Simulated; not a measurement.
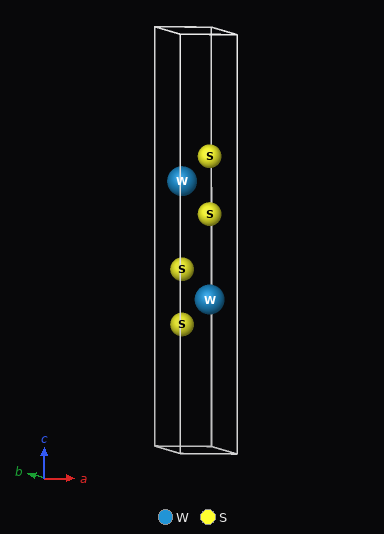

The image is a spheres-only drawing of a crystal, viewed from the side at a slight tilt. The simulation cell is outlined; an atom on or near a face, edge or corner is repeated at each equivalent position.

WS2, a = 3.18 Å, b = 3.18 Å, c = 23.69 Å, α = 90.00°, β = 90.00°, γ = 120.00°.

The calculation used an electronic-structure code, DFT r2SCAN, scalar-relativistic, plane waves, PAW, with plane waves up to 500 eV, 12×12×2 k-points, Gaussian smearing of 0.05 eV, no spin polarisation.

**What is the band gap, if any?**

A semiconductor at this level, with a gap of 1.63 eV on the k-mesh (the true edges may lie between mesh points, so the gap can be somewhat smaller).

Starting structure: a structure listed in the Materials Project. The cell was then strained or its atoms displaced on purpose. The program was used for an electronic-structure calculation on it.

At this level of theory the run's own cell isn't at rest (force components up to 2.4 eV/Å), so its distances can differ from those at equilibrium, the more so the softer the solid.

Time and hardware: the r2SCAN single point behind this (6 atoms in its input) needed 43 s (wall time) on one thread of Intel Xeon at 2.7 GHz, with a peak memory of 0.9 GiB. Command: `dft run input.yaml --threads 1 --pin off --max-ram 2560MiB --backend cpu --events-out ev --progress --plain --runs-dir out`. The host was shared, and the program was a development build.
